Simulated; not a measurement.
Single-point calculation of YN

YN (Fm-3m, 2 atoms in the cell), computed with DFT PBE, scalar-relativistic, plane waves, PAW, no spin polarisation.

The structure derives from an entry of the Crystallography Open Database. Figures and captions count atoms from 1; the log counts them from 0 in places.

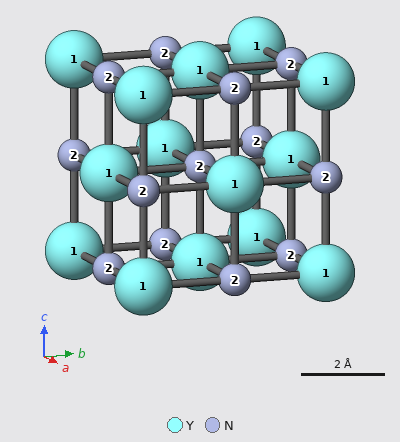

Fig. 1: The structure as given in the input (ball-and-stick view of the cell 4 times as large as that of the calculation, set on its symmetry axes, seen slightly off an axis; atoms are numbered from 1 in the order of the input).

Summary

```tsv
quantity	value
outcome	converged
space group (tolerance 0.01 Å)	Fm-3m (225)
electrons treated	16
free energy	−4235.9409 eV
Fermi energy	13.196 eV
gap on the k-point mesh	0.03 eV
pressure	18.33 GPa
largest force (length of the vector)	under 0.001 eV/Å
hardware	1 thread of Intel Xeon (Granite Rapids), 128 GiB of memory available, shared host
wall time	1.1 s
peak memory	0.44 GiB
```

Remarks

The cell is under a pressure of 18.3 GPa at this level, so it is not at its volume of zero pressure.

Input file
```yaml
crystal:
  lattice:
    - [0.0, 2.3770184789, 2.3770184789]
    - [2.3770184789, 0.0, 2.3770184789]
    - [2.3770184789, 2.3770184789, 0.0]
  atoms:
    - { symbol: "Y", position: [0.0, 0.0, 0.0] }
    - { symbol: "N", position: [0.5, 0.5, 0.5] }
basis:
  ecutwfc: 420
kpoints:
  mp_grid: { grid: [12, 12, 12] }
hamiltonian:
  xc: pbe
scf:
  occupations: { method: gaussian, width: 0.01 }
output:
  forces: true
  stress: true
  eigenvalues: true
  write_density: true
  write_potential: true
  elf: true
  volumetric_format: npy
```

Launch command:
```bash
dft run input.yaml --threads 1 --pin off --max-ram 2560MiB --backend cpu --events-out ev --progress --plain --runs-dir out
```

What the program printed
```
Engine: dft, x86_64-unknown-linux-gnu
Pseudopotentials: kind: paw
Pseudopotential: Y, paw, valence charge 11, recommended cutoff 420 eV (normal), Y.paw
Pseudopotential: N, paw, valence charge 5, recommended cutoff 420 eV (normal), N.paw
Functional definition: PBE
  parameter kappa = 0.804
  parameter beta = 0.06672455060314922
  exchange = pbe_x(kappa = kappa, mu = beta*pi^2/3)
  correlation = pbe_c(beta = beta)
Crystal: 2 atoms, lattice volume = 26.861 Å³
Basis set: ecut = 420 eV, 531 PW (Γ), exchange–correlation on 48×48×48 points (8 copies of the dense FFT grid, shifted against one another)
Bands: 12, of which v1, the nominal top of the filled ones, is band 8 counted from 1 (7 counted from 0)
Symmetry: 48 space group operations
Space group: Fm-3m (ITA 225), of the structure as read, at distance tolerance 3.0e-5 Å
k-points: 72 of 1728
Non-local potential: Y, projectors of the file, l = 0: 3, l = 1: 2, l = 2: 2, l = 3: 1
Non-local potential: N, projectors of the file, l = 0: 2, l = 1: 2, l = 2: 1
PAW form: soft (Blöchl's): semilocal exchange-correlation on the pseudo side does not see the compensation charge
PAW one-centre angular grid: Y, 590 points (default); XC on 64 Gauss nodes
PAW one-centre angular grid: N, 110 points (default); XC on 64 Gauss nodes
Initial density: superposition of atomic densities (neutral atoms: chi_scale 0, normalization atom), corrected by the library's trained network
Initial wavefunctions: pseudopotential atomic-orbital guess
Functional: x = pbe(κ = 0.804, μ = 0.2195149727645171), c = pbe(β = 0.06672455060314922)
SCF iter   1: F=—  HF=-4235.940789 eV  |F-HF|=—  |Δ(HF+E_count)|=         —  Δρ=4.12e-4  dr2=1.86e-5  ethr=1.77e-3  ⟨swp⟩=6.0  Hψ=4674  notcnv=0
preconditioner: auto → none  [insulator: Δε(μ)=0.029 eV  Ē_g=17.359 eV  σ=0.010 eV  W_gap=0.96  n_scr=8 (ndim 8)  ℏωp=26.8 eV  f_vac=0.000  D(μ)=0.05/eV (n_scr^D=0)  ε∞_Penn≈3.4]
SCF iter   2: F=—  HF=-4235.940873 eV  |F-HF|=—  |Δ(HF+E_count)|=   8.38e-5  Δρ=2.90e-4  dr2=1.25e-5  ethr=1.16e-7  ⟨swp⟩=3.2  Hψ=2618  notcnv=0
SCF iter   3: F=—  HF=-4235.940882 eV  |F-HF|=—  |Δ(HF+E_count)|=   9.06e-6  Δρ=8.05e-5  dr2=3.57e-7  ethr=7.79e-8  ⟨swp⟩=2.0  Hψ=1320  notcnv=0
iter 4 did not close the SCF: its close was put off for the readings that it lacked (scf_convergence_deferred on its scf_iter line)
SCF iter   4: F=-4235.940884 eV  HF=-4235.940884 eV  |F-HF|=1.38e-8  |Δ(HF+E_count)|=   1.75e-6  Δρ=1.20e-5  dr2=1.89e-8  ethr=2.23e-9  ⟨swp⟩=2.0  Hψ=1423  notcnv=0
iter 5 did not close the SCF: its close was put off for the readings that it lacked (scf_convergence_deferred on its scf_iter line)
SCF iter   5: F=-4235.940884 eV  HF=-4235.940884 eV  |F-HF|=5.27e-9  |Δ(HF+E_count)|=   2.23e-8  Δρ=5.26e-6  dr2=6.62e-9  ethr=1.18e-10  ⟨swp⟩=2.0  Hψ=1441  notcnv=0
SCF iter   6: F=-4235.940884 eV  HF=-4235.940884 eV  |F-HF|=3.77e-10  |Δ(HF+E_count)|=   2.35e-9  Δρ=1.64e-6  dr2=5.37e-10  ethr=4.14e-11  ⟨swp⟩=4.2  Hψ=4134  notcnv=0
SCF 1 converged in 6 iterations: F = -4235.940884 eV  dr2 = 5.37e-10
  greatest PAW one-centre occupation: 0.994 electrons in one spin orbital (limit 2), on the Y atom at site 0 (counted from 0), in its partial waves of l = 0
```

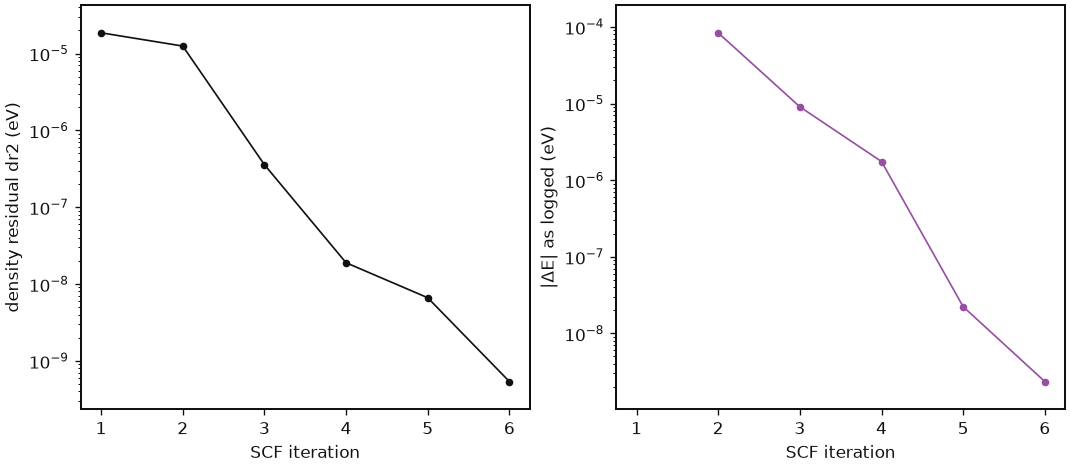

Fig. 2: Convergence of the self-consistent field: density residual dr2 and size of the energy change against the SCF iteration. The residual falls at every step.

```
SCF converged after 6 iterations
Free energy (F): -4235.940884 eV
Harris-Foulkes:  -4235.940884 eV  (|F-HF|=3.77e-10)
Internal energy: -4235.940882 eV  (E = F + TS)
E sigma→0 (E₀):  -4235.940883 eV
Entropy (-TS):   -0.000001 eV (-0.001 meV/atom)
Fermi energy:    13.196363 eV
--- Per-component energies (eV) ---
  E_band       = -28.540470
  E_kinetic    = 442.550619
  E_local      = -563.777515  (includes V_loc(G=0)·N_el)
  E_nonlocal   = 95.272292
  E_hartree    = 175.130965
  E_xc         = -237.231765
  E_vxc        = -280.545194  (∫ρ·V_xc dr)
  E_paw        = -2952.578178  (= ΣΔE_a)
  E_vpaw       = -72.303144  (= ΣTr[D̂ρ^β])
  E_aug_tail   = 0.000098  (compensation charges beyond the density's cutoff)
  E_ewald      = -1195.307399
  E_smearing   = -0.000001  (= −TS)
  E_closure    = 0.000000  (closes the sum)
  Σ components = -4235.940884   (vs F -4235.940884, Δ=0.00e0)
--- Forces (eV/Å), atoms counted from 1 ---
  atom   1  Y     -0.00000000     0.00000000     0.00000000
  atom   2  N      0.00000000    -0.00000000    -0.00000000
  max |Σ_I F_I| component: 1.50e-29 eV/Å
--- Stress (GPa, compression-positive) ---
       18.326175      -0.000000       0.000000
       -0.000000      18.326175      -0.000000
       -0.000000       0.000000      18.326175
  P = ⅓ Tr σ = 18.3262 GPa (183.262 kbar)
--- Band table (eV; the first three rows and the last of 72) ---
  k-point 0: bands = ["-27.2607", "-6.8312", "-6.8312", "-6.8312", "0.0913", "13.1803", "13.1803", "13.1803", "16.4495", "16.4495", "16.4495", "18.1615"]
  k-point 1: bands = ["-27.2492", "-6.9550", "-6.8383", "-6.8383", "0.2465", "12.7197", "12.9059", "12.9059", "16.5172", "16.6398", "16.6398", "18.5651"]
  k-point 2: bands = ["-27.2176", "-7.2716", "-6.8576", "-6.8576", "0.6532", "11.7229", "12.2996", "12.2996", "16.6876", "17.1568", "17.1568", "19.5164"]
  k-point 71: bands = ["-27.0294", "-7.6211", "-7.6211", "-7.3986", "1.0948", "10.8654", "11.7140", "11.7140", "17.3960", "17.3960", "21.2952", "21.8210"]
```

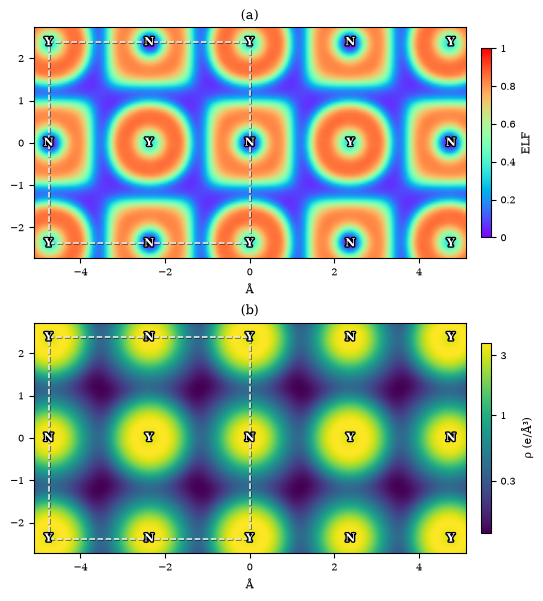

Fig. 3: (a) electron localisation function; (b) valence electron density on the (010) plane of the conventional cell. The section cuts through Y and N sites. Y–N (2.38 Å): ρ at the midpoint is about 0.39 e/Å³; the ELF peaks at about 0.80 in the valence shell of N, 0.7 Å from its nucleus, and drops to about 0.15 between the two atoms. Away from the nuclei the density in this plane falls to 0.12 e/Å³ at its lowest. The strong features right at Y lie inside the PAW spheres (semicore, d or f shells) and say nothing about bonding. The plotted fields are those of the smooth pseudo-waves, so they aren't physical inside the PAW spheres.

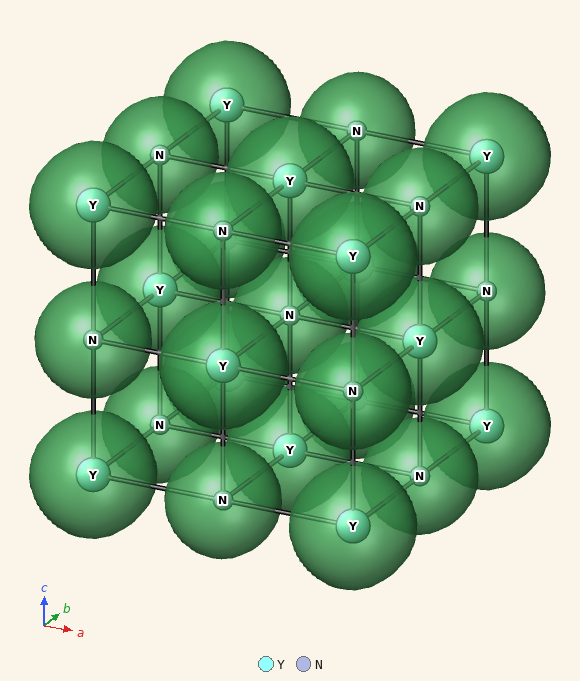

Fig. 4: Isosurface of the valence charge density (pseudo) at 0.5 e/Å³ (green), seen at an oblique angle. Sticks mark near contacts. The outline is the cell set on symmetry axes. At this value the density breaks into separate islands; it holds about 75 % of the electrons treated as valence (semicore included). It is pinched off along the Y–N (2.38 Å) contacts. On the grid the lowest density along these lines, outside the cores, is 0.39 e/Å³ (Y–N, 2.38 Å).
